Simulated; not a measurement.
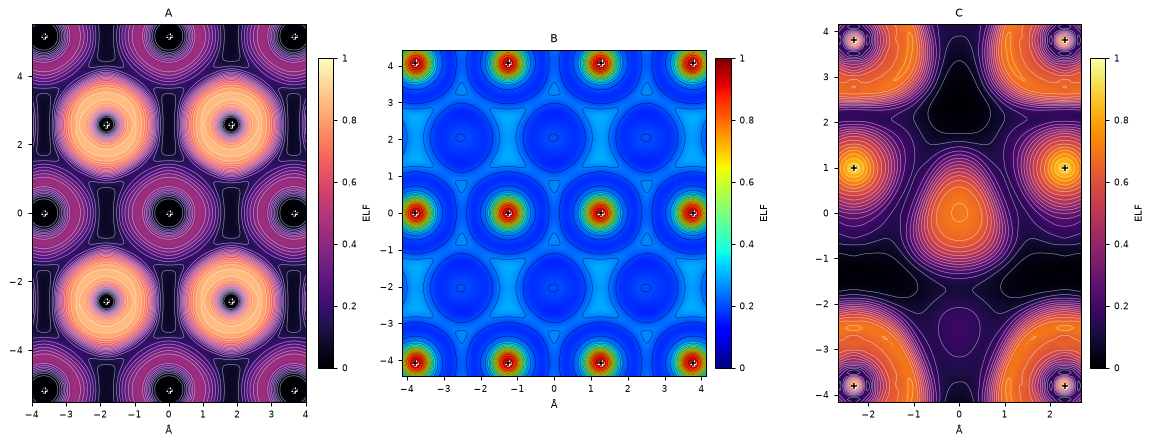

The ELF of 3 systems, each on a plane through atoms (crosses mark nuclei in the plane).

These are results of Kohn-Sham DFT of a periodic cell, LDA, built-in PAW, not measurements.

System 1: AgI, the (100) plane of the conventional cell. Space group P6₃mc; computed pressure about −3 GPa in this cell.

```yaml
crystal:
  lattice:
    - [4.65040, 0.00000, 0.00000]
    - [-2.32520, 4.02737, 0.00000]
    - [0.00000, 0.00000, 7.61896]
  atoms:
    - { symbol: I, position: [0.33333, 0.66667, 0.50000] }
    - { symbol: I, position: [0.66667, 0.33333, 0.00000] }
    - { symbol: Ag, position: [0.33333, 0.66667, 0.13000] }
    - { symbol: Ag, position: [0.66667, 0.33333, 0.63000] }
```

System 2: Cu, the (100) plane of the conventional cell. Space group P6₃/mmc; a structure from a database of computed crystals, not necessarily the ambient phase; computed pressure about −5 GPa in this cell.

```xyz
2
Lattice="2.5171 0.0000 0.0000 -1.2585 2.1799 0.0000 0.0000 0.0000 4.0850" Properties=species:S:1:pos:R:3 pbc="T T T"
Cu    1.2586    0.7266    3.0637
Cu    0.0000    1.4532    1.0212
```

System 3: PbS, the (011̄) plane of the conventional cell. Space group Pm-3m; a structure from a database of computed crystals, not necessarily the ambient phase; computed pressure about −5 GPa in this cell.

```
Pb S
1.0
     3.65366    0.00000    0.00000
     0.00000    3.65366    0.00000
     0.00000    0.00000    3.65366
Pb S
1 1
Cartesian
  0.0000 0.0000 0.0000
  1.8268 1.8268 1.8268
```

Question: Match each panel to its system.

Answer: Panel A is system 3, PbS: the plane holds Pb and S. Pb–S (3.16 Å): the ELF peaks at about 0.85 in the valence shell of S, 0.8 Å from its nucleus, and drops to about 0.20 between the two atoms. Panel B is system 2, Cu: the plane holds Cu. Cu–Cu (2.52 Å): the ELF is about 0.20 at the midpoint: no shared electron pair shows on this line. Panel C is system 1, AgI: the plane holds I and Ag. Ag–I (2.82 Å): the ELF is about 0.35 at the midpoint and 0.15 at its lowest between the atoms.

Cost: 3 timed runs behind this (LDA single point; inputs of 2 to 4 atoms) took 1.3 to 7.3 s of wall time each, on 2 threads of Intel Xeon at 2.5 GHz (Skylake/Cascade Lake) or Intel Xeon at 2.7 GHz. Launch command: `dft run input.yaml --threads 2 --pin off --max-ram 5632MiB --backend cpu --events-out ev --progress --plain --runs-dir out`. The hosts were shared, so the times are rough. The program was a development build.
